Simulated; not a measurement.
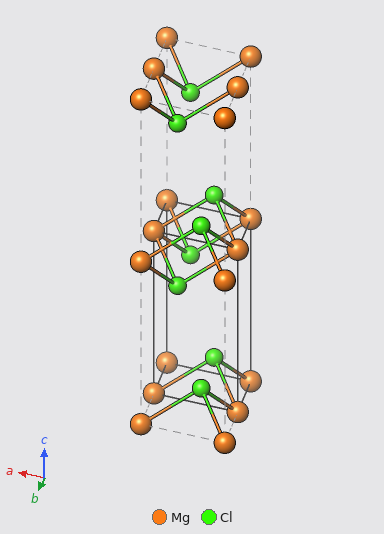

Ball-and-stick drawing of the structure, looking from a general direction. The structure is repeated 1×2×2 times; solid lines mark one conventional unit cell.

MgCl2, space group P-3m1 (No. 164), a = 3.62 Å, b = 3.62 Å, c = 5.86 Å, α = 90.00°, β = 90.00°, γ = 120.00°.

All computed values are from DFT PBE+D3(BJ), scalar-relativistic, plane waves, PAW. Settings: 420 eV cutoff, k-points on a 9×9×4 grid, Gaussian smearing of 0.02 eV, no spin polarisation.

### Predict the gap.

An insulator at this level, with a gap of 5.54 eV on the k-mesh (the true edges may lie between mesh points, so the gap can be somewhat smaller).

Starting structure: a structure as deposited in the Crystallography Open Database. Earlier steps of the study may have refined or changed the cell and positions. A calculation with the program used it as input.

Time and hardware: the run behind this (3 atoms in its input) took 57 s (wall time) on one thread of Arm Neoverse V1. The host was shared, and the program was a development build.
